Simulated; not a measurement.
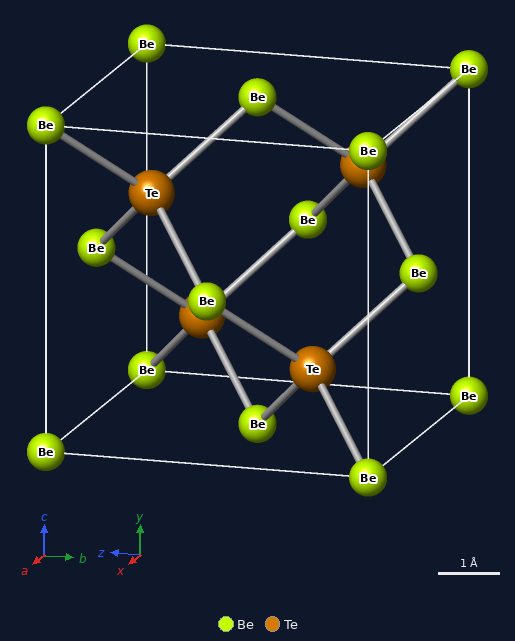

Crystalline BeTe (F-43m): the cell is strained equally along x and y and separately along z, with the atoms kept at their fractional coordinates. x, y and z are the Cartesian axes of the input. The picture shows the reference cell. Style: ball-and-stick. Shown: the conventional cell (4 times the calculation's cell), slightly off an axis. Lengths and directions refer to the drawn axes.

All numbers below come from DFT LDA, scalar-relativistic, plane waves, PAW. Settings: plane-wave cutoff 420 eV; k-point mesh 8 × 8 × 8; occupations gaussian; smearing width 0.05 eV; no spin polarisation. Energies (free energies at the smearing named) are counted from the cell as listed in its source, which wasn't relaxed.

```
CELL_PARAMETERS angstrom
0.00000 2.77000 2.77000
2.77000 0.00000 2.77000
2.77000 2.77000 0.00000
ATOMIC_POSITIONS crystal
Be 0.00000 0.00000 0.00000
Te 0.75000 0.75000 0.75000
```

> What energies does the calculation give on a grid with rows −0.080, −0.040, 0.000, 0.040, 0.080 and columns −0.080, −0.040, 0.000, 0.040, 0.080 (strain along x and y; strain along z)?

Rows: strain along x and y; columns: strain along z; values in meV/atom.

```tsv
	−0.080	−0.040	0.000	0.040	0.080
−0.080	336	233	166	133	129
−0.040	147	79	41	30	45
0.000	54	15	0	8	38
0.040	36	20	24	47	88
0.080	76	79	98	133	183
```

In pairs of (strain along x and y; strain along z): the lowest computed point lies at (0.000, 0.000) (0 meV/atom), the highest at (−0.080, −0.080) (336 meV/atom). The valley is tilted: raising the in-plane strain is made harder by raising the strain along z (cross term 0.49 of the geometric mean of the two curvatures). Over the ranges scanned the energy rises more along the first axis, the in-plane strain. The pressure runs from −9.1 GPa at (0.080, 0.080) to 27.4 GPa at (−0.080, −0.080).

As a map, interpolated between the computed points (dots):

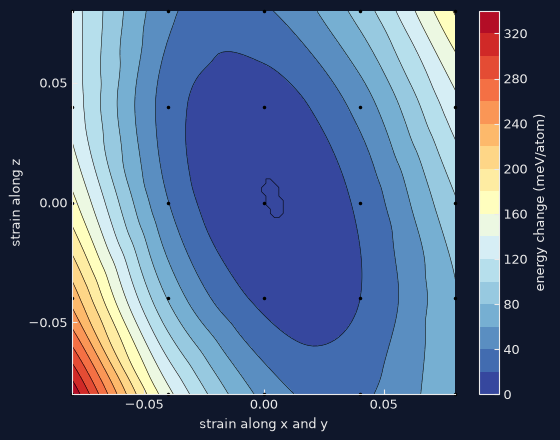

Cost: 25 of the runs behind this (LDA single point; inputs of 2 atoms) took 0.66 to 1.6 s of wall time each (median 1.2 s), on one thread (processor not recorded). Launch command: `dft run input.yaml --threads 1 --pin off --max-ram 1228MiB --backend cpu --events-out ev --progress --plain --runs-dir out`. The program was a development build.
